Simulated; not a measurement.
# GaP: how well frozen cores do

Does the method matter for GaP? The same cell, functional and mesh are run with LAPW, all electrons, PAW on the default files and all-electron PAW on datasets made for the crystal.

Method: DFT PBE, scalar-relativistic.

**What was measured.**

From “Stacking defects in GaP nanowires: Electronic structure and optical properties”, 2018, arxiv:1810.01194, for a bulk crystal of GaP at 10 K: band gap 2.34 eV (indirect).

The runs below are set against these values where they give the same quantity.

## (1) The structure to begin with

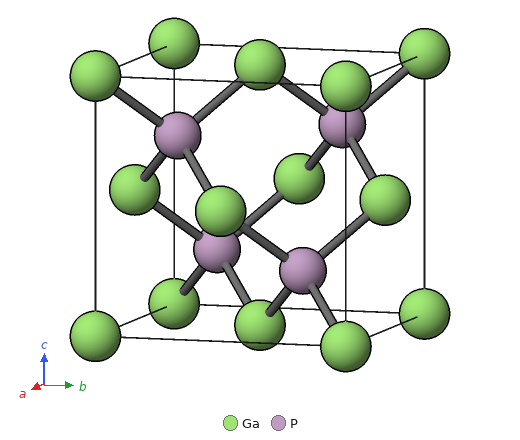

The starting structure, seen slightly off an axis (gallium green, phosphorus pink). Atoms on the faces are drawn again on the opposite ones. The cell drawn here is the conventional one.

Structure file:

```cif
data_structure
_symmetry_space_group_name_H-M 'P 1'
_symmetry_Int_Tables_number 1
_cell_length_a 3.8541
_cell_length_b 3.8541
_cell_length_c 3.8541
_cell_angle_alpha 60.000
_cell_angle_beta 60.000
_cell_angle_gamma 60.000
_cell_volume 40.48
loop_
_atom_site_label
_atom_site_type_symbol
_atom_site_fract_x
_atom_site_fract_y
_atom_site_fract_z
_atom_site_occupancy
Ga1 Ga 0.00000 0.00000 0.00000 1
P1 P 0.75000 0.75000 0.75000 1
```

The cell is a deposited one (Crystallography Open Database entry 9008846); the temperature and pressure of the measurement aren't taken into account, and nothing was relaxed.

Atoms are numbered in the order of the input: Ga1, P2.

## (2) LAPW, all electrons

Contents of input.yaml:

```yaml
crystal:
  lattice:
    - [0.0, 2.72525, 2.72525]
    - [2.72525, 0.0, 2.72525]
    - [2.72525, 2.72525, 0.0]
  atoms:
    - { symbol: Ga, position: [0.0, 0.0, 0.0] }
    - { symbol: P, position: [0.75, 0.75, 0.75] }
kpoints:
  mp_grid: { grid: [10, 10, 10] }
  band_path:
    path:
      - [0.0, 0.0, 0.0]
      - [-0.5, -0.5, 0.0]
      - [-0.375, -0.375, 0.25]
      - [-0.375, 0.0, 0.375]
      - [0.0, 0.0, 0.0]
      - [0.0, 0.0, 0.5]
      - [-0.5, -0.25, 0.25]
      - [-0.5, -0.5, 0.0]
    npoints: 8
scf:
  occupations: { method: fermi_dirac, width: 0.05 }
hamiltonian:
  xc: pbe
  pseudopotentials: { kind: all_electron, lapw: { basis_error: 0.0005 } }
output:
  forces: true
  stress: true
  eigenvalues: true
  populations: true
  dos: { projected: true, de: 0.2, e_range: [-14, 8] }
```

Log:

```text
Ga: projections on atomic orbitals take those of the free atom 1s2 2s2 2p6 3s2 3p6 3d10 4s2 4p1, of charge +0.00 (hamiltonian.pseudopotentials.projection_atoms)
P: projections on atomic orbitals take those of the free atom 1s2 2s2 2p6 3s2 3p3, of charge +0.00 (hamiltonian.pseudopotentials.projection_atoms)
LAPW: plane waves up to 8.918 Å⁻¹, error target 5.0e-4 eV per atom; small_component_spin mean_spin; P in spheres of 1.065 Å, 13 of its electrons in bands, Dirac shells []; Ga in spheres of 1.295 Å, 21 of its electrons in bands, Dirac shells []
Engine: dft
Pseudopotentials: kind: all_electron
Pseudopotential: Ga, LAPW, valence charge 21, Koelling and Harmon's equation, gaussian nucleus
Pseudopotential: P, LAPW, valence charge 13, Koelling and Harmon's equation, gaussian nucleus
Functional definition: PBE
  parameter kappa = 0.804
  parameter beta = 0.06672455060314922
  exchange = pbe_x(kappa = kappa, mu = beta*pi^2/3)
  correlation = pbe_c(beta = beta)
Crystal: 2 atoms, lattice volume = 40.481 Å³
Basis set: ecut = 302.9884361606828 eV, 531 PW (Γ), exchange–correlation at level 2
Bands: 21, of which v1, the nominal top of the filled ones, is band 17 counted from 1 (16 counted from 0)
Symmetry: 24 space group operations
Space group: F-43m (ITA 216), of the structure as read, at distance tolerance 3.4e-5 Å
k-points: 47 of 1000 (time reversal used)
Non-local potential: Ga, projectors of the file, none
Non-local potential: P, projectors of the file, none
Initial density: superposition of atomic densities (chi_scale 0.1, normalization cell, long waves kept (reshape's long-wave potential 0.00 eV rms))
Initial wavefunctions: plane waves of lowest kinetic energy (no species holds an atomic orbital)
Functional: x = pbe(κ = 0.804, μ = 0.2195149727645171), c = pbe(β = 0.06672455060314922)
iter 1 solved again at ethr=2.47e-3 eV; its pass at ethr=1.00e-1 eV (dr2=8.41e-1 eV) is discarded
SCF iter   1: F=—  HF=-62209.941356 eV  |F-HF|=—  |Δ(HF+E_count)|=         —  Δρ=3.88e-2  dr2=8.42e-1  ethr=2.47e-3  ⟨swp⟩=2.0  Hψ=6740  notcnv=0
preconditioner: auto → none  [insulator: Δε(μ)=2.034 eV  Ē_g=15.009 eV  σ=0.050 eV  W_gap=1.00  n_scr=14 (ndim 8)  ℏωp=24.8 eV  f_vac=0.017  D(μ)=0.00/eV (n_scr^D=0)  ε∞_Penn≈3.7]
iter 2 solved again at ethr=2.34e-4 eV; its pass at ethr=2.47e-3 eV (dr2=7.97e-2 eV) is discarded
SCF iter   2: F=—  HF=-62209.700700 eV  |F-HF|=—  |Δ(HF+E_count)|=   2.41e-1  Δρ=1.53e-2  dr2=7.96e-2  ethr=2.34e-4  ⟨swp⟩=2.0  Hψ=5091  notcnv=0
SCF iter   3: F=—  HF=-62209.679111 eV  |F-HF|=—  |Δ(HF+E_count)|=   2.16e-2  Δρ=7.01e-3  dr2=1.57e-2  ethr=2.34e-4  ⟨swp⟩=2.0  Hψ=2890  notcnv=0
SCF iter   4: F=—  HF=-62209.675918 eV  |F-HF|=—  |Δ(HF+E_count)|=         —  Δρ=1.97e-3  dr2=1.47e-3  ethr=4.61e-5  ⟨swp⟩=2.0  Hψ=2727  notcnv=0
the basis was enlarged: its passes take 273.9 KiB over the memory plan, 1 of 1 planned eigensolver slots
SCF iter   5: F=—  HF=-62209.675264 eV  |F-HF|=—  |Δ(HF+E_count)|=   6.55e-4  Δρ=3.00e-4  dr2=2.41e-5  ethr=4.31e-6  ⟨swp⟩=2.0  Hψ=2716  notcnv=0
SCF iter   6: F=—  HF=-62209.675305 eV  |F-HF|=—  |Δ(HF+E_count)|=   4.14e-5  Δρ=4.66e-5  dr2=5.91e-7  ethr=7.08e-8  ⟨swp⟩=3.0  Hψ=2892  notcnv=0
SCF iter   7: F=-62209.675307 eV  HF=-62209.675307 eV  |F-HF|=1.14e-8  |Δ(HF+E_count)|=   1.47e-6  Δρ=4.42e-6  dr2=9.84e-9  ethr=1.74e-9  ⟨swp⟩=3.0  Hψ=2891  notcnv=0
SCF 1 converged in 7 iterations: F = -62209.675307 eV  dr2 = 9.84e-9
NSCF: frozen V_eff on 57 k-points
SCF converged after 7 iterations
Free energy (F): -62209.675307 eV
Harris-Foulkes:  -62209.675307 eV  (|F-HF|=1.14e-8)
Internal energy: -62209.675307 eV  (E = F + TS)
E sigma→0 (E₀):  -62209.675307 eV
Fermi energy:    9.312872 eV
--- Per-component energies (eV) ---
  E_band       = -1791.561570
  E_kinetic    = 63284.592998
  E_xc         = -2691.896414
  E_electrostatic = -122802.371891  (all electrons and nuclei)
  E_smearing   = -0.000000  (= −TS)
  E_closure    = 0.000000  (closes the sum)
  E_atoms      = -62200.568823  (free atoms, spherical and without spin; not in F)
  Σ components = -62209.675307   (vs F -62209.675307, Δ=0.00e0)
  Basis errors (estimates in eV, not in F): energy 2.3e-4 per atom: plane waves 2.0e-4 (1.2e-4 summed), levels above the bands 3.9e-60, relativity 1.1e-8, radial functions 2.3e-5, core shells 9.8e-12; eigenvalues (radial functions only) 6.0e-7; not estimated: angular momenta, meshes, grids; target (lapw.basis_error) 5.0e-4; muffin-tin radii P 1.065 Å, Ga 1.295 Å
--- Forces (eV/Å), atoms counted from 1 ---
  atom   1  Ga     0.00000000    -0.00000000    -0.00000000
  atom   2  P     -0.00000000     0.00000000     0.00000000
  max |Σ_I F_I| component: 1.50e-17 eV/Å
--- Stress (GPa, compression-positive) ---
        2.483689      -0.000000      -0.000000
       -0.000000       2.483689       0.000000
       -0.000000       0.000000       2.483689
  P = ⅓ Tr σ = 2.4837 GPa (24.837 kbar)
--- Band table (eV; the first three rows and the last of 47) ---
  k-point 0: bands = ["-159.2184", "-134.7999", "-109.6934", "-109.6934", "-109.6934", "-85.5313", "-85.5313", "-85.5313", "-5.9957", "-5.9957", "-5.9957", "-5.8967", "-5.8967", "-3.9637", "8.5279", "8.5279", "8.5279", "10.3588", "12.4174", "12.4174", "12.4174"]
  k-point 1: bands = ["-159.2184", "-134.7999", "-109.6934", "-109.6934", "-109.6934", "-85.5313", "-85.5313", "-85.5313", "-6.0049", "-5.9926", "-5.9926", "-5.8967", "-5.8967", "-3.8334", "7.3450", "8.3738", "8.3738", "10.9280", "12.6540", "12.6540", "12.7424"]
  k-point 2: bands = ["-159.2184", "-134.7999", "-109.6934", "-109.6934", "-109.6934", "-85.5314", "-85.5313", "-85.5313", "-6.0275", "-5.9851", "-5.9851", "-5.8962", "-5.8962", "-3.4558", "5.5375", "8.0392", "8.0392", "10.8560", "13.1120", "13.1120", "14.0698"]
  k-point 46: bands = ["-159.2184", "-134.7999", "-109.6934", "-109.6934", "-109.6934", "-85.5314", "-85.5314", "-85.5314", "-6.0977", "-5.9541", "-5.9358", "-5.9139", "-5.8860", "-0.9147", "1.9614", "5.0307", "5.1692", "12.6169", "12.7810", "15.3383", "15.3570"]
--- Löwdin populations: 2 sites ---
  site symbol       q [e]
     0     Ga     30.8987
     1      P     15.0547
  spilling = 0.001014 (of n_electrons = 46.000000)
```

Run time: 25 s. Hardware: 1 thread, shared host.

Result: pressure 2.48 GPa; gap 1.60 eV, indirect from Γ to Γ–X.

At the corners of the path (eV, zero at the valence-band top):

```
point  band 14  band 15  band 16  band 17  band 18  band 19  band 20
    Γ   -12.49     0.00     0.00     0.00     1.83     3.89     3.89
    X    -9.53    -6.75    -2.68    -2.68     1.66     1.83    10.58
    U    -9.56    -6.54    -3.93    -2.25     2.19     4.80     8.23
    K    -9.56    -6.54    -3.93    -2.25     2.19     4.80     8.23
    Γ   -12.49     0.00     0.00     0.00     1.83     3.89     3.89
    L   -10.42    -6.63    -1.12    -1.12     1.68     4.72     4.72
    W    -9.43    -6.54    -3.57    -3.42     4.70     4.87     6.11
    X    -9.53    -6.75    -2.68    -2.68     1.66     1.83    10.58
```

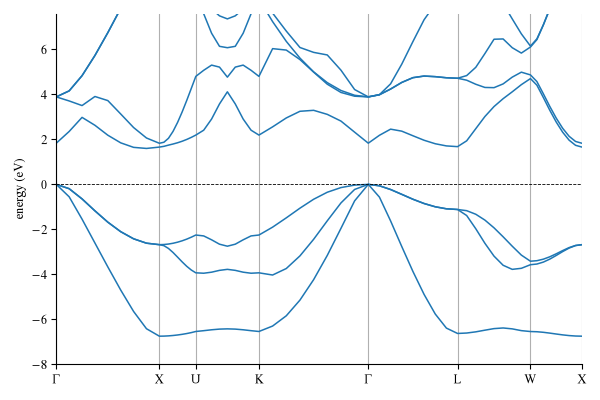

The leg U–K joins two equivalent points. Bands along the path, counted from its valence-band top.

States per cell in windows of 1 eV (zero at the valence-band top; grid of 0.20 eV, so sharp peaks spill over the borders):

```
from  to  total  P 3p  Ga 4p  Ga 4s  P 3s
 -10  -9   0.50  0.01   0.13   0.03  0.31
  -9  -8   0.00  0.00   0.00   0.00  0.00
  -8  -7   0.00  0.00   0.00   0.00  0.00
  -7  -6   1.04  0.48   0.09   0.41  0.05
  -6  -5   0.49  0.22   0.06   0.15  0.06
  -5  -4   0.24  0.12   0.03   0.06  0.04
  -4  -3   1.11  0.65   0.36   0.06  0.03
  -3  -2   1.50  0.95   0.46   0.05  0.03
  -2  -1   1.29  0.91   0.33   0.02  0.01
  -1   0   0.32  0.25   0.06   0.00  0.00
   0   1   0.00  0.00   0.00   0.00  0.00
   1   2   0.10  0.02   0.04   0.02  0.02
   2   3   1.41  0.33   0.39   0.35  0.18
   3   4   0.98  0.26   0.30   0.18  0.10
   4   5   1.61  0.35   0.76   0.12  0.08
   5   6   1.29  0.30   0.57   0.06  0.04
```

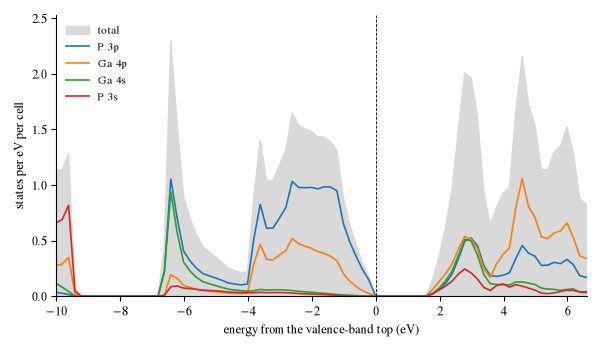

Density of states, total and projected.

## (3) PAW on the default files

Edit input.yaml of step 2 so:

```diff
@@ -25,3 +25,3 @@
   xc: pbe
-  pseudopotentials: { kind: all_electron, lapw: { basis_error: 0.0005 } }
+  pseudopotentials: { kind: paw }
 output:
@@ -30,3 +30,5 @@
   eigenvalues: true
+  efg: { contact_densities: true }
   populations: true
+  bader: true
   dos: { projected: true, de: 0.2, e_range: [-14, 8] }
```

Log, cut to the lines that bear on the results:

```text
[...]
Pseudopotentials: kind: paw
Pseudopotential: Ga, paw, valence charge 13, recommended cutoff 420 eV (normal)
Pseudopotential: P, paw, valence charge 5, recommended cutoff 420 eV (normal)
[... 1 set-up line as earlier in the session ...]
[...]
Crystal: 2 atoms, lattice volume = 40.481 Å³
Basis set: ecut = 420 eV, 749 PW (Γ), exchange–correlation on 54×54×54 points (8 copies of the dense FFT grid, shifted against one another)
Bands: 13, of which v1, the nominal top of the filled ones, is band 9 counted from 1 (8 counted from 0)
[... 2 set-up lines as earlier in the session ...]
k-points: 47 of 1000 (time reversal used)
[...]
SCF iter   1: F=—  HF=-4539.550944 eV  |F-HF|=—  |Δ(HF+E_count)|=         —  Δρ=1.61e-3  dr2=1.45e-3  ethr=1.77e-3  ⟨swp⟩=6.1  Hψ=4018  notcnv=0
[...]
  P = ⅓ Tr σ = 2.5071 GPa (25.071 kbar)
--- PAW observables at the nuclei: V_zz in 10²¹ V/m², potentials from the cell's mean, atoms counted from 1 ---
  atom   1  Ga V_zz =    +0.000000   η = 0.0000   by run symmetry: forbidden
            electrostatic potential = -4130.242305 V   contact ρ = 187414.827231 e/Å³
  atom   2  P  V_zz =    +0.000000   η = 0.0000   by run symmetry: forbidden
            electrostatic potential = -1494.579437 V   contact ρ = 16019.256489 e/Å³
--- Band table (eV; the first three rows and the last of 47) ---
  k-point 0: bands = ["-7.4451", "-7.4451", "-7.4451", "-7.3454", "-7.3454", "-5.4074", "7.0847", "7.0847", "7.0847", "8.9134", "10.9706", "10.9706", "10.9706"]
[...]
--- Löwdin populations: 2 sites ---
  site symbol       q [e]
     0     Ga     12.9501
     1      P      4.9990
  spilling = 0.002831 (of n_electrons = 18.000000)
--- Bader charges: 2 sites ---
  site symbol  charge [e]  shift [e]
     0     Ga      0.8421     0.0014
     1      P     -0.8421     0.0014
  estimated error of the sums over rays = 4.5e-4 e
```

It took 25 s on 1 thread, shared host.

In short: pressure 2.51 GPa; gap 1.60 eV, indirect from Γ to Γ–X.

```
atom  Bader charge (e)  basin volume (Å³)
 Ga1             +0.84              15.19
  P2             -0.84              25.29
```

## (4) All-electron PAW on datasets made for the crystal

Edit input.yaml of step 3 so:

```diff
@@ -25,3 +25,3 @@
   xc: pbe
-  pseudopotentials: { kind: paw }
+  pseudopotentials: { kind: all_electron, datasets: crystal }
 output:
@@ -31,4 +31 @@
   efg: { contact_densities: true }
-  populations: true
-  bader: true
-  dos: { projected: true, de: 0.2, e_range: [-14, 8] }
```

Log, cut to the lines that bear on the results:

```text
[...]
[... 1 set-up line as earlier in the session ...]
Pseudopotential: Ga, paw, valence charge 13, recommended cutoff 240 eV (normal), Koelling and Harmon's equation, gaussian nucleus
Pseudopotential: P, paw, valence charge 5, recommended cutoff 240 eV (normal), Koelling and Harmon's equation, gaussian nucleus
[... 1 set-up line as earlier in the session ...]
[...]
Crystal: 2 atoms, lattice volume = 40.481 Å³
Basis set: ecut = 240 eV, 331 PW (Γ), exchange–correlation on 40×40×40 points (8 copies of the dense FFT grid, shifted against one another)
Bands: 13, of which v1, the nominal top of the filled ones, is band 9 counted from 1 (8 counted from 0)
[... 2 set-up lines as earlier in the session ...]
k-points: 47 of 1000 (time reversal used)
[...]
--- Forces (eV/Å), atoms counted from 1 ---
  atom   1  Ga    -0.00000000     0.00000000     0.00000000
  atom   2  P      0.00000000    -0.00000000    -0.00000000
[...]
--- Stress (GPa, compression-positive) ---
        2.482329       0.000000      -0.000000
       -0.000000       2.482329       0.000000
       -0.000000       0.000000       2.482329
  P = ⅓ Tr σ = 2.4823 GPa (24.823 kbar)
--- PAW observables at the nuclei: V_zz in 10²¹ V/m², potentials from the cell's mean, atoms counted from 1 ---
  atom   1  Ga V_zz =    +0.000000   η = 0.0000   by run symmetry: forbidden
            electrostatic potential = -4130.201552 V   contact ρ = 187484.532629 e/Å³
  atom   2  P  V_zz =    +0.000000   η = 0.0000   by run symmetry: forbidden
            electrostatic potential = -1494.380251 V   contact ρ = 16032.205138 e/Å³
--- Band table (eV; the first three rows and the last of 47) ---
  k-point 0: bands = ["-5.9951", "-5.9951", "-5.9951", "-5.8961", "-5.8961", "-3.9637", "8.5280", "8.5280", "8.5280", "10.3588", "12.4175"]
[...]
```

Wall time 13 s (1 thread, shared host).

In short: pressure 2.48 GPa; gap 1.60 eV, indirect from Γ to Γ–X.

```
atom  contact density (e/Å³)
 Ga1                187484.5
  P2                16032.21
```

## (5) Comparison

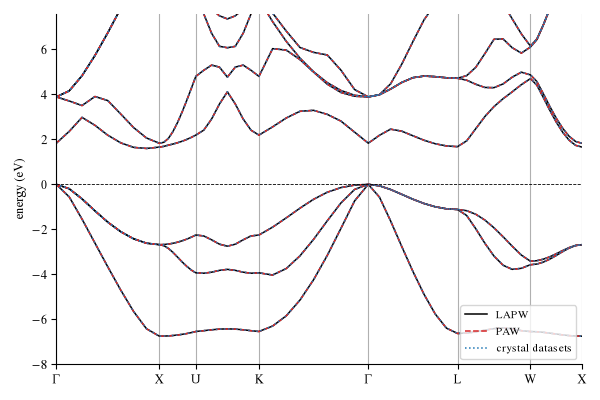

The leg U–K joins two equivalent points. Bands of 3 runs (LAPW; PAW; crystal datasets) drawn together, counted from each run's valence-band top.

| method | pressure (GPa) | gap (eV) | SCF cycles, all passes |
| --- | --- | --- | --- |
| LAPW | 2.48 | 1.60 | 7 |
| PAW | 2.51 | 1.60 | 6 |
| crystal datasets | 2.48 | 1.60 | 8 |

## (6) Summary of results

| quantity | value |
| --- | --- |
| pressure | LAPW 2.48, PAW 2.51, crystal datasets 2.48 GPa |
| gap (LAPW) | 1.60 eV, indirect from Γ to Γ–X |
| Bader charges (PAW) | Ga1 +0.84, P2 -0.84 e |

**Reading.** The pressure of 2.5 GPa pushes the cell to expand, with the atoms held in place. A gap opens: 1.60 eV, indirect from Γ to Γ–X. It is the Kohn-Sham gap of a semilocal functional, which mostly lies below the gap found in experiment. Against the measured gap of GaP, 2.34 eV (indirect; 10 K; quoted in “Stacking defects in GaP nanowires: Electronic structure and optical properties”, 2018, arxiv:1810.01194), the calculated 1.60 eV is off by -31.7 %. Semilocal functionals fall short of gaps. The calculation has no temperature and no excitons, and leaves out spin-orbit coupling. P 3p states make 77 % of the projected weight in the top eV of the valence band. The projection holds only the free atom's occupied shells (Ga 4s, Ga 4p, P 3s, P 3p in this range). PAW lies +0.02 GPa from LAPW in pressure and less than 0.01 eV in the gap.
